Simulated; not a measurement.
```xyz
10
Lattice="3.7861 0.0000 0.0000 0.0000 3.7861 0.0000 0.0000 0.0000 13.9253" Properties=species:S:1:pos:R:3 pbc="T T T"
Cs    0.0000    0.0000    0.0000
Cs    1.8930    1.8930    6.9626
Co    0.0000    1.8930    3.4813
Co    1.8930    0.0000   10.4439
Co    1.8930    0.0000    3.4813
Co    0.0000    1.8930   10.4439
S     0.0000    0.0000    4.6434
S     1.8930    1.8930   11.6060
S     1.8930    1.8930    2.3193
S     0.0000    0.0000    9.2819
```

Space group I4/mmm; a structure from a database of computed crystals, not necessarily the ambient phase; started from the database_139 prototype, which need not be the ambient phase; spin-polarised.

Computed with DFT PBE, scalar-relativistic, plane waves, PAW.

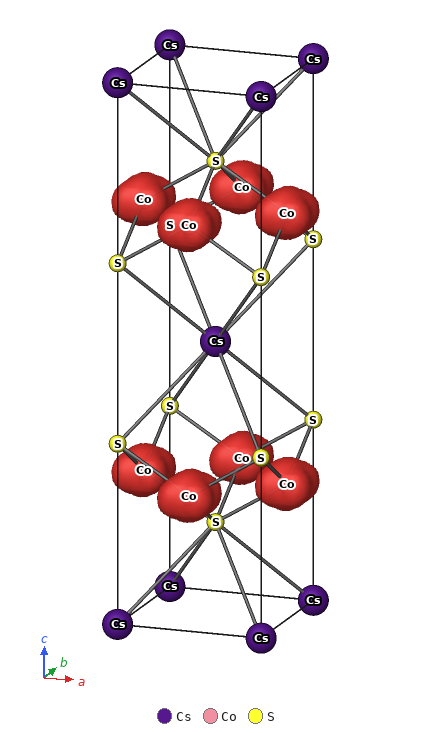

CsCo₂S₂. Isosurfaces of the magnetisation density (up minus down) at +0.1 (red) and −0.1 e/Å³ (blue), seen slightly off an axis. Sticks mark near contacts.

The density is the valence pseudo-density of a PAW calculation; it isn't the true density close to the nuclei.

**Describe the spin distribution.**

The spin density sits on Co: +0.8 μB (×4) in one cell of 10 atoms, with smaller moments on other sites: S (up to +0.05 μB): parallel moments (a ferromagnetic arrangement) in this solution. The cell of the calculation (5 atoms) carries 1.8 μB of net spin moment. Only one sign reaches the isovalue.

Cost: the PBE cell relaxation behind this (5 atoms in its input) took 4.7 min of wall time on one thread of Intel Xeon 6975P-C (Granite Rapids), with a peak memory of 1.4 GiB. Command: `dft run input.yaml --threads 1 --pin off --max-ram 2560MiB --backend cpu --events-out ev --progress --plain --runs-dir out`. The host was shared with other jobs. The program was a development build.
